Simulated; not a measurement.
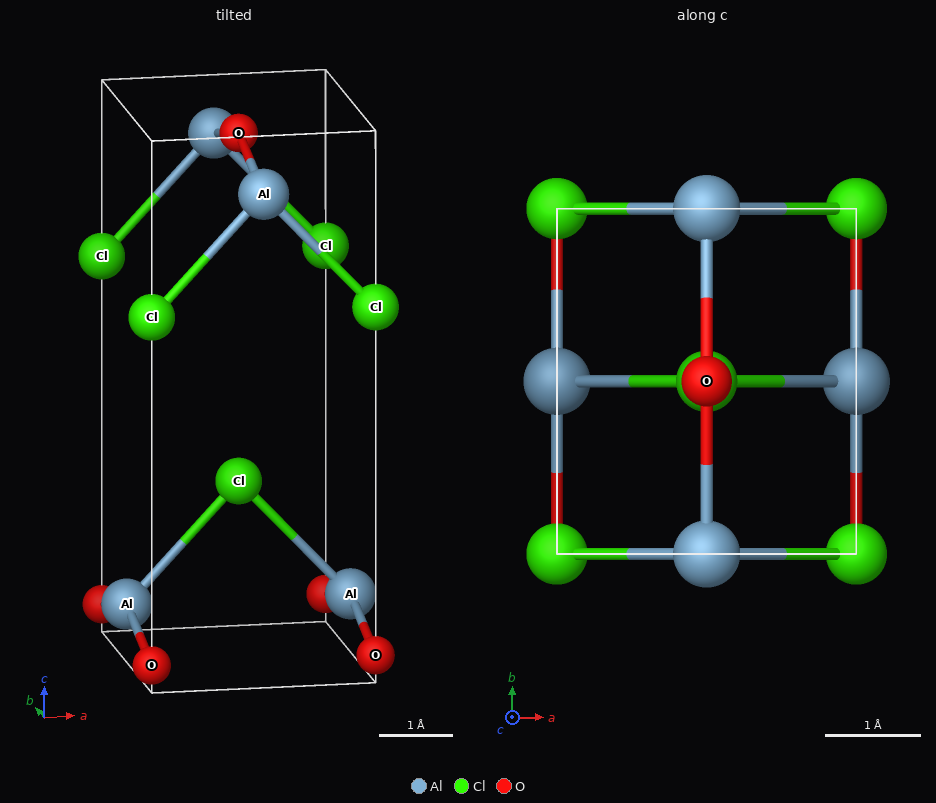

Shown here is a ball-and-stick view of the crystal, taken slightly off an axis and along the c axis. One conventional unit cell is outlined, and atoms on its boundary appear in each equivalent place. Cell: a = 3.15 Å, b = 3.64 Å, c = 7.85 Å, α = 90.00°, β = 90.00°, γ = 90.00°.

The cell started as a structure as deposited in the Crystallography Open Database. Earlier steps of the study may have refined or changed the cell and positions. The program was used for an electronic-structure calculation on it.

Q: Summary of the structure:

A: The solid is AlClO. It takes space group Pmmn (No. 59) on a primitive orthorhombic lattice. With Z = 2, the cell contains 2 Al, 2 Cl, 2 O. Al is linked to four O and two Cl (about 1.9 to 2.0 Å to O, 2.3 Å to Cl). Cl is linked to two Al in a bent arrangement at about 2.3 Å. Every O atom has four Al at about 1.9 to 2.0 Å as neighbours. The contacts within bonding distance build AlClO layers parallel to (001).

Setup: DFT PBE+D3(BJ), scalar-relativistic, plane waves, PAW; plane-wave cutoff 420 eV, k-points on an 8×6×4 grid, Gaussian smearing of 0.02 eV, no spin polarisation.

Q: What is the electronic character?

A: An insulator at this level, with a gap of 5.74 eV, indirect.

Q: How charged are the atoms, by the Bader scheme?

A: Al +2.51 e; Cl -0.81 e; O -1.70 e.

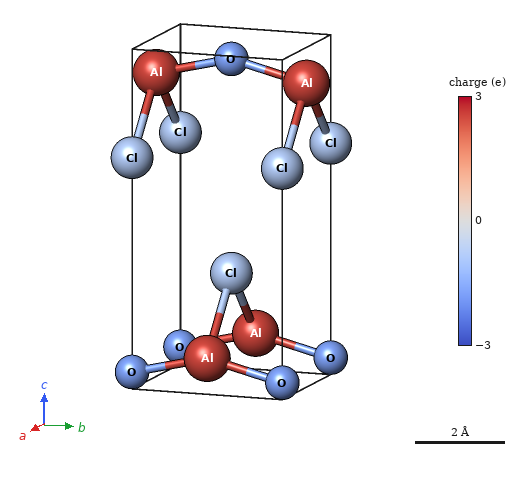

The atoms coloured by those charges. The run's cell of 6 atoms is drawn.

Q: Is this the optimised geometry for these settings?

A: Yes. All forces vanish to within 0.01 eV/Å. The pressure is 0.0 GPa, close to zero.

Cost: the PBE+D3(BJ) single point behind this (6 atoms in its input) took 81 s (wall time) on one thread of Arm Neoverse V1, with a peak memory of 0.5 GiB. Command: `dft run input.yaml --threads 1 --pin off --max-ram 2560MiB --backend cpu --events-out ev --progress --plain --runs-dir out`. The host was shared, so the time is rough. The program was a development build.
